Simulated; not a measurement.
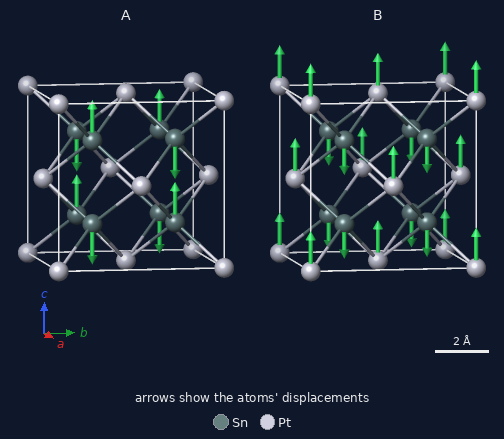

Modes of solid Sn2Pt, space group Fm-3m (No. 225), at the zone centre (one member of each degenerate set). The green arrows are the displacements of the atoms (eigenvector over the root of the mass), of arbitrary overall length and sign. Style: ball-and-stick. Shown: the conventional cell (4 times the calculation's cell), slightly off an axis. Lengths and directions refer to the drawn axes.

The calculation used an electronic-structure code, DFT LDA, scalar-relativistic, plane waves, PAW.

The frequencies depend somewhat on the k-mesh and the smearing.

Q: Which are infrared-active and which Raman-active?

A: A is T₂g, Raman-active by symmetry (145 cm⁻¹). B is T₁u, infrared-active by symmetry (134 cm⁻¹). The crystal has a centre of inversion, so no mode is both. In a metal the free carriers screen the infrared response.

Run time: a run of the LDA phonon calculation behind this took 85 s on one thread of Arm Neoverse V2, with a peak memory of 1.1 GiB. The host was shared, so the time is rough. The program was a development build.
